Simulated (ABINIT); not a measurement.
# Single-point calculation of PtTe

- system: PtTe (R-3m, 4 atoms in the cell)
- method: Kohn-Sham DFT of a periodic cell, LDA, JTH PAW LDA v2.0, no spin polarisation (ABINIT 10.8.3)

The structure derives from an entry of the Crystallography Open Database.

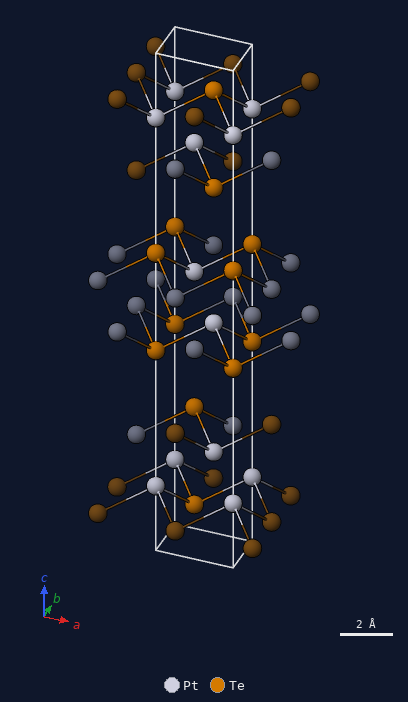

The structure as given in the input (ball-and-stick view of the cell 3 times as large as that of the calculation, set on its symmetry axes, seen slightly off an axis; neighbours outside the cell are drawn fainter). An atom can appear more than once, as a periodic image.

### Key numbers

- outcome: converged
- space group (tolerance 0.01 Å): R-3m (166)
- electrons treated: 32
- free energy: −1939.5898 eV
- Fermi energy: −2.085 eV
- gap on the k-point mesh: none (metallic)
- pressure: −1.27 GPa
- largest force (length of the vector): 0.473 eV/Å
- hardware: 1 thread of AMD EPYC (Zen 5), 32 GiB of memory available, shared host
- wall time: 53 s
- peak memory: 0.23 GiB

### Notes

Spin–orbit coupling is left out, which matters for Pt.

### The input
```
pp_dirpath "./"
pseudos "Pt.LDA_PW-JTH.xml, Te.LDA_PW-JTH.xml"

acell 3*1.0 Angstrom
rprim
     1.9815661262     1.1440577364     6.6610334788
    -1.9815661262     1.1440577364     6.6610334788
     0.0000000000    -2.2881154728     6.6610334788
ntypat 2
znucl 78 52
natom 4
typat 1 1 2 2
xred
     0.1296666667     0.1296666667     0.1296666667
     0.8703333333     0.8703333333     0.8703333333
     0.4020000000     0.4020000000     0.4020000000
     0.5980000000     0.5980000000     0.5980000000

ecut 16.0
pawecutdg 32.0

kptopt 1
ngkpt 6 6 6
nshiftk 1
shiftk 0.0 0.0 0.0

ixc 7

nband 20
occopt 3
tsmear 0.05 eV

nstep 100
tolvrs 1.0e-9

iomode 3
prtwf 0
prtden 0
prteig 0
prtebands 0
enunit 2
```

Command:
```bash
abinit run.abi > log 2>&1
```

### Log
```
.Version 10.8.3 of ABINIT
 Symmetries : space group R-3 m (#166); Bravais hR (rhombohedral)
================================================================================
 Values of the parameters that define the memory need of the present run
     intxc =       0    ionmov =       0      iscf =      17    lmnmax =      18
     lnmax =       6     mgfft =      48  mpssoang =       3    mqgrid =    3001
     natom =       4  nloc_mem =       2    nspden =       1   nspinor =       1
    nsppol =       1      nsym =      12    n1xccc =       1    ntypat =       2
    occopt =       3   xclevel =       1
       mpw =        1881          nfft =      110592          nkpt =          32
 PAW method is used; the additional fine FFT grid is defined by:
   mgfftf=        72    nfftf =    373248
================================================================================
================================================================================

--------------------------------------------------------------------------------
------------- Echo of variables that govern the present computation ------------
--------------------------------------------------------------------------------
 -outvars: echo values of preprocessed input variables --------
            acell      1.8897261259E+00  1.8897261259E+00  1.8897261259E+00 Bohr
              amu      1.95080000E+02  1.27600000E+02
             ecut      1.60000000E+01 Hartree
           enunit           2
              ixc           7
         kptrlatt        6    0    0      0    6    0      0    0    6
          kptrlen      4.49354073E+01
            natom           4
            nband          20
            ngfft          48      48      48
          ngfftdg          72      72      72
             nkpt          32
            nstep         100
             nsym          12
           ntypat           2
           occopt           3
        pawecutdg      3.20000000E+01 Hartree
           prtden           0
        prtebands           0
           prteig           0
            prtwf           0
            rprim      1.9815661262E+00  1.1440577364E+00  6.6610334788E+00
                      -1.9815661262E+00  1.1440577364E+00  6.6610334788E+00
                       0.0000000000E+00 -2.2881154728E+00  6.6610334788E+00
          spgroup         166
           tolvrs      1.00000000E-09
           tsmear      1.83746611E-03 Hartree
            typat      1  1  2  2
           useylm           1
           xangst     -1.3188816858E-17 -1.2061575626E-17  2.5911420239E+00
                       5.0065980765E-17  2.1576555021E-17  1.7391958412E+01
                       4.7492314507E-18  3.5369846304E-17  8.0332063754E+00
                      -4.7492314507E-18  8.2131098346E-17  1.1949894061E+01
            xcart     -2.4923251786E-17 -2.2793074580E-17  4.8965487785E+00
                       9.4610991871E-17  4.0773779730E-17  3.2866038193E+01
                       8.9747467503E-18  6.6839322630E-17  1.5180559962E+01
                      -8.9747467503E-18  1.5520528229E-16  2.2582027009E+01
             xred      1.2966666670E-01  1.2966666670E-01  1.2966666670E-01
                       8.7033333330E-01  8.7033333330E-01  8.7033333330E-01
                       4.0200000000E-01  4.0200000000E-01  4.0200000000E-01
                       5.9800000000E-01  5.9800000000E-01  5.9800000000E-01
            znucl       78.00000   52.00000

================================================================================

 chkinp: Checking input parameters for consistency.

================================================================================
== DATASET  1 ==================================================================

--- !DatasetInfo
iteration_state: {dtset: 1, }
dimensions: {natom: 4, nkpt: 32, mband: 20, nsppol: 1, nspinor: 1, nspden: 1, mpw: 1881, }
cutoff_energies: {ecut:  16.0, pawecutdg:  32.0, }
electrons: {nelect:   3.20000000E+01, charge:   0.00000000E+00, occopt:   3.00000000E+00, tsmear:   1.83746611E-03, }
meta: {optdriver: 0, ionmov: 0, optcell: 0, iscf: 17, paral_kgb: 0, }
...

 Exchange-correlation functional for the present dataset will be:
  LDA: Perdew-Wang 92 LSD fit to Ceperley-Alder data - ixc=7
  J.P.Perdew and Y.Wang, PRB 45, 13244 (1992)

 Real(R)+Recip(G) space primitive vectors, cartesian coordinates (Bohr,Bohr^-1):
 R(1)=  3.7446173  2.1619558 12.5875290  G(1)=  0.1335250  0.0770907  0.0264812
 R(2)= -3.7446173  2.1619558 12.5875290  G(2)= -0.1335250  0.0770907  0.0264812
 R(3)=  0.0000000 -4.3239116 12.5875290  G(3)=  0.0000000 -0.1541814  0.0264812
 Unit cell volume ucvol=  6.1142893E+02 bohr^3
 Angles (23,13,12)=  3.26815580E+01  3.26815580E+01  3.26815580E+01 degrees

 Coarse grid specifications (used for wave-functions):

 getcut: wavevector=  0.0000  0.0000  0.0000  ngfft=  48  48  48
         ecut(hartree)=     16.000   => boxcut(ratio)=   2.00321

 Fine grid specifications (used for densities):

 getcut: wavevector=  0.0000  0.0000  0.0000  ngfft=  72  72  72
         ecut(hartree)=     32.000   => boxcut(ratio)=   2.12473

--- Pseudopotential description ------------------------------------------------
- pspini: atom type   1  psp file is ./Pt.LDA_PW-JTH.xml
 Pseudopotential format is: paw10
 basis_size (lnmax)=  6 (lmn_size= 18), orbitals=   0   0   1   1   2   2
 Spheres core radius: rc_sph= 2.51621648
 Shapefunction is SIN type: shapef(r)=[sin(pi*r/rshp)/(pi*r/rshp)]**2
 Radius for shape functions =  2.25451594
 Compensation charge density is not taken into account in XC energy/potential

- pspini: atom type   2  psp file is ./Te.LDA_PW-JTH.xml
 Pseudopotential format is: paw10
 basis_size (lnmax)=  4 (lmn_size=  8), orbitals=   0   0   1   1
 Spheres core radius: rc_sph= 2.31107438
 Shapefunction is SIN type: shapef(r)=[sin(pi*r/rshp)/(pi*r/rshp)]**2
 Radius for shape functions =  2.10488624
 Compensation charge density is not taken into account in XC energy/potential

   8.94218340E+03                                ecore*ucvol(ha*bohr**3)
--------------------------------------------------------------------------------

================================================================================

--- !BeginCycle
iteration_state: {dtset: 1, }
solver: {iscf: 17, nstep: 100, nline: 4, wfoptalg: 10, }
tolerances: {tolvrs: 1.00E-09, }
...

     iter   Etot(hartree)      deltaE(h)  residm     nres2
 ETOT  1  -71.146396116867    -7.115E+01 6.494E-02 4.282E+01
 ETOT  2  -71.361486636111    -2.151E-01 1.223E-02 3.383E+01
 ETOT  3  -71.265677569856     9.581E-02 1.122E-02 3.140E+00
 ETOT  4  -71.278327507312    -1.265E-02 2.361E-03 4.971E-01
 ETOT  5  -71.278567033463    -2.395E-04 2.136E-03 4.903E-02
 ETOT  6  -71.278630950896    -6.392E-05 1.063E-03 1.942E-02
 ETOT  7  -71.278615062255     1.589E-05 1.163E-03 8.193E-03
 ETOT  8  -71.278609097102     5.965E-06 4.449E-04 8.095E-04
 ETOT  9  -71.278608733173     3.639E-07 4.062E-04 5.184E-05
 ETOT 10  -71.278609198639    -4.655E-07 1.393E-04 3.774E-05
 ETOT 11  -71.278609249617    -5.098E-08 1.230E-04 3.905E-05
 ETOT 12  -71.278609197859     5.176E-08 5.801E-05 1.775E-06
 ETOT 13  -71.278609204673    -6.814E-09 6.790E-05 8.136E-07
 ETOT 14  -71.278609203629     1.043E-09 4.623E-05 2.533E-07
 ETOT 15  -71.278609203863    -2.335E-10 3.686E-05 6.106E-08
 ETOT 16  -71.278609203784     7.940E-11 3.565E-05 8.101E-09
 ETOT 17  -71.278609203788    -4.135E-12 2.696E-05 7.135E-11

 At SCF step   17       nres2   =  7.14E-11 < tolvrs=  1.00E-09 =>converged.

 Cartesian components of stress tensor (hartree/bohr^3)
  sigma(1 1)=  3.81626956E-05  sigma(3 2)=  0.00000000E+00
  sigma(2 2)=  3.81626947E-05  sigma(3 1)=  0.00000000E+00
  sigma(3 3)=  5.36709832E-05  sigma(2 1)=  0.00000000E+00

--- !ResultsGS
iteration_state: {dtset: 1, }
comment   : Summary of ground state results
lattice_vectors:
- [  3.7446173,   2.1619558,  12.5875290, ]
- [ -3.7446173,   2.1619558,  12.5875290, ]
- [  0.0000000,  -4.3239116,  12.5875290, ]
lattice_lengths: [  13.30947,   13.30947,   13.30947, ]
lattice_angles: [ 32.682,  32.682,  32.682, ] # degrees, (23, 13, 12)
lattice_volume:   6.1142893E+02
convergence: {deltae: -4.135E-12, res2:  7.135E-11, residm:  2.696E-05, diffor: null, }
etotal    :  -7.12786092E+01
entropy   :   0.00000000E+00
fermie    :  -7.66286029E-02
cartesian_stress_tensor: # hartree/bohr^3
- [  3.81626956E-05,   0.00000000E+00,   0.00000000E+00, ]
- [  0.00000000E+00,   3.81626947E-05,   0.00000000E+00, ]
- [  0.00000000E+00,   0.00000000E+00,   5.36709832E-05, ]
pressure_GPa:  -1.2749E+00
xred      :
- [  1.2967E-01,   1.2967E-01,   1.2967E-01, Pt]
- [  8.7033E-01,   8.7033E-01,   8.7033E-01, Pt]
- [  4.0200E-01,   4.0200E-01,   4.0200E-01, Te]
- [  5.9800E-01,   5.9800E-01,   5.9800E-01, Te]
cartesian_forces: # hartree/bohr
- [ -1.67634154E-18,  -2.44794309E-19,   9.19887083E-03, ]
- [  1.67634154E-18,  -2.90129819E-19,  -9.19887083E-03, ]
- [  7.10356403E-19,  -2.77593342E-20,  -2.12611740E-03, ]
- [ -7.10356403E-19,   5.62683462E-19,   2.12611740E-03, ]
force_length_stats: {min:   2.12611740E-03, max:   9.19887083E-03, mean:   5.66249412E-03, }
...

 Integrated electronic density in atomic spheres:
 ------------------------------------------------
 Atom  Sphere_radius  Integrated_density
    1        2.51622          8.70666624
    2        2.51622          8.70666624
    3        2.31107          3.11801325
    4        2.31107          3.11801325

================================================================================

 ----iterations are completed or convergence reached----

 Mean square residual over all n,k,spin=   89.013E-09; max=  26.960E-06
 reduced coordinates (array xred) for    4 atoms
       0.129666666700      0.129666666700      0.129666666700
       0.870333333300      0.870333333300      0.870333333300
       0.402000000000      0.402000000000      0.402000000000
       0.598000000000      0.598000000000      0.598000000000
 rms dE/dt=  8.4035E-02; max dE/dt=  1.1579E-01; dE/dt below (all hartree)
    1      -0.115791053244     -0.115791053244     -0.115791053244
    2       0.115791053244      0.115791053244      0.115791053244
    3       0.026762564466      0.026762564466      0.026762564466
    4      -0.026762564466     -0.026762564466     -0.026762564466

 cartesian coordinates (angstrom) at end:
    1     -0.00000000000000    -0.00000000000000     2.59114202391930
    2      0.00000000000000     0.00000000000000    17.39195841248070
    3      0.00000000000000     0.00000000000000     8.03320637543280
    4     -0.00000000000000     0.00000000000000    11.94989406096720

 cartesian forces (hartree/bohr) at end:
    1     -0.00000000000000    -0.00000000000000     0.00919887082936
    2      0.00000000000000    -0.00000000000000    -0.00919887082936
    3      0.00000000000000    -0.00000000000000    -0.00212611740449
    4     -0.00000000000000     0.00000000000000     0.00212611740449
 frms,max,avg= 3.8544260E-03 9.1988708E-03   0.000E+00  0.000E+00  0.000E+00 h/b

 cartesian forces (eV/Angstrom) at end:
    1     -0.00000000000000    -0.00000000000000     0.47302495681391
    2      0.00000000000000    -0.00000000000000    -0.47302495681391
    3      0.00000000000000    -0.00000000000000    -0.10932935271016
    4     -0.00000000000000     0.00000000000000     0.10932935271016
 frms,max,avg= 1.9820256E-01 4.7302496E-01   0.000E+00  0.000E+00  0.000E+00 e/A
 length scales=  1.889726125908  1.889726125908  1.889726125908 bohr
              =  1.000000000000  1.000000000000  1.000000000000 angstroms
 Fermi (or HOMO) energy (hartree) =  -0.07663   Average Vxc (hartree)=  -0.39586
 Eigenvalues (hartree) for nkpt=  32  k points:
 kpt#   1, nband= 20, wtk=  0.00463, kpt=  0.0000  0.0000  0.0000 (reduced coord)
  -0.57027   -0.51466   -0.32704   -0.27902   -0.27902   -0.25340   -0.25340   -0.23613
  -0.18842   -0.18842   -0.14789   -0.14789   -0.13933   -0.05222   -0.05222   -0.04617
  -0.03237    0.02760    0.02760    0.09263
      occupation numbers for kpt#   1
   2.00000    2.00000    2.00000    2.00000    2.00000    2.00000    2.00000    2.00000
   2.00000    2.00000    2.00000    2.00000    2.00000    0.00000    0.00000    0.00000
   0.00000    0.00000    0.00000    0.00000
 prteigrs : prtvol=0 or 1, do not print more k-points.

 Fermi (or HOMO) energy (eV) =  -2.08517   Average Vxc (eV)= -10.77178
 Eigenvalues (   eV  ) for nkpt=  32  k points:
 kpt#   1, nband= 20, wtk=  0.00463, kpt=  0.0000  0.0000  0.0000 (reduced coord)
 -15.51775  -14.00459   -8.89913   -7.59259   -7.59259   -6.89540   -6.89540   -6.42533
  -5.12708   -5.12708   -4.02437   -4.02437   -3.79145   -1.42105   -1.42105   -1.25632
  -0.88086    0.75091    0.75091    2.52054
 prteigrs : prtvol=0 or 1, do not print more k-points.

--- !EnergyTerms
iteration_state     : {dtset: 1, }
comment             : Components of total free energy in Hartree
kinetic             :  2.06262039803239E+01
hartree             :  1.69882821875452E+01
xc                  : -1.39460596936963E+01
Ewald energy        : -6.33019978891465E+01
psp_core            :  1.46250578256452E+01
local_psp           : -4.90702012624838E+01
PAW spherical_terms :  2.80091149765069E+00
internal            : -7.12778033541615E+01
'-kT*entropy'       : -8.00796348700696E-04
total_energy        : -7.12786041505102E+01
total_energy_eV     : -1.93958962861392E+03
...

--- !EnergyTermsDC
iteration_state     : {dtset: 1, }
comment             : '"Double-counting" decomposition of free energy'
band_energy         : -7.75669654747836E+00
Ewald energy        : -6.33019978891465E+01
psp_core            :  1.46250578256452E+01
xc_dc               : -1.81327458402687E+01
PAW spherical_terms :  3.28857404380938E+00
internal            : -7.12778084074389E+01
'-kT*entropy'       : -8.00796348700696E-04
total_energy_dc     : -7.12786092037876E+01
total_energy_dc_eV  : -1.93958976612060E+03
...

--- !EnergyTermsWithPAWCore
iteration_state     : {dtset: 1, }
comment             : 'Components of total free energy, including PAW core contributions'
Total energy        : -5.03850472787665E+04
Total energy DC     : -5.03850472838197E+04
Total energy (eV)   : -1.37104698252453E+06
Total energy DC (eV): -1.37104698266203E+06
...

 Cartesian components of stress tensor (hartree/bohr^3)
  sigma(1 1)=  3.81626956E-05  sigma(3 2)=  0.00000000E+00
  sigma(2 2)=  3.81626947E-05  sigma(3 1)=  0.00000000E+00
  sigma(3 3)=  5.36709832E-05  sigma(2 1)=  0.00000000E+00

-Cartesian components of stress tensor (GPa)         [Pressure= -1.2749E+00 GPa]
- sigma(1 1)=  1.12278527E+00  sigma(3 2)=  0.00000000E+00
- sigma(2 2)=  1.12278524E+00  sigma(3 1)=  0.00000000E+00
- sigma(3 3)=  1.57905484E+00  sigma(2 1)=  0.00000000E+00

== END DATASET(S) ==============================================================
================================================================================

 -outvars: echo values of variables after computation  --------
            acell      1.8897261259E+00  1.8897261259E+00  1.8897261259E+00 Bohr
           etotal     -7.1278609204E+01
            fcart     -1.6763415402E-18 -2.4479430908E-19  9.1988708294E-03
                       1.6763415402E-18 -2.9012981866E-19 -9.1988708294E-03
                       7.1035640319E-19 -2.7759334245E-20 -2.1261174045E-03
                      -7.1035640319E-19  5.6268346198E-19  2.1261174045E-03
            rprim      1.9815661262E+00  1.1440577364E+00  6.6610334788E+00
                      -1.9815661262E+00  1.1440577364E+00  6.6610334788E+00
                       0.0000000000E+00 -2.2881154728E+00  6.6610334788E+00
           strten      3.8162695635E-05  3.8162694740E-05  5.3670983194E-05
                       0.0000000000E+00  0.0000000000E+00  0.0000000000E+00
           xangst     -1.3188816858E-17 -1.2061575626E-17  2.5911420239E+00
                       5.0065980765E-17  2.1576555021E-17  1.7391958412E+01
                       4.7492314507E-18  3.5369846304E-17  8.0332063754E+00
                      -4.7492314507E-18  8.2131098346E-17  1.1949894061E+01
             xred      1.2966666670E-01  1.2966666670E-01  1.2966666670E-01
                       8.7033333330E-01  8.7033333330E-01  8.7033333330E-01
                       4.0200000000E-01  4.0200000000E-01  4.0200000000E-01
                       5.9800000000E-01  5.9800000000E-01  5.9800000000E-01
 Calculation completed.
```

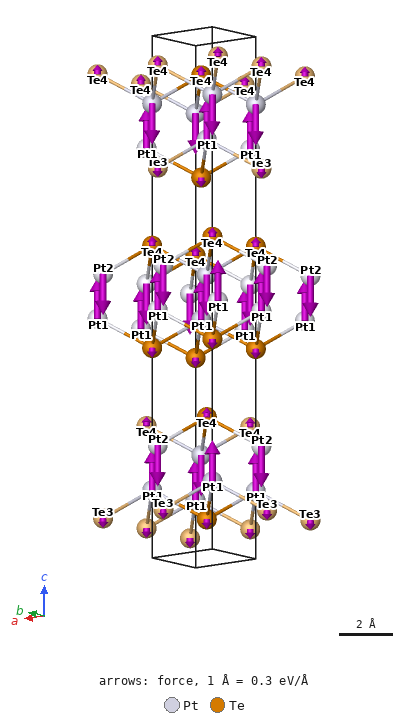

Forces on the atoms as pink arrows (ball-and-stick view of the cell 3 times as large as that of the calculation, set on its symmetry axes, seen at an oblique angle; neighbours outside the cell are drawn fainter; atoms are numbered from 1 in the order of the input). The largest act on Pt1, Pt2 (0.47 eV/Å). The geometry is not a stationary point of this energy.
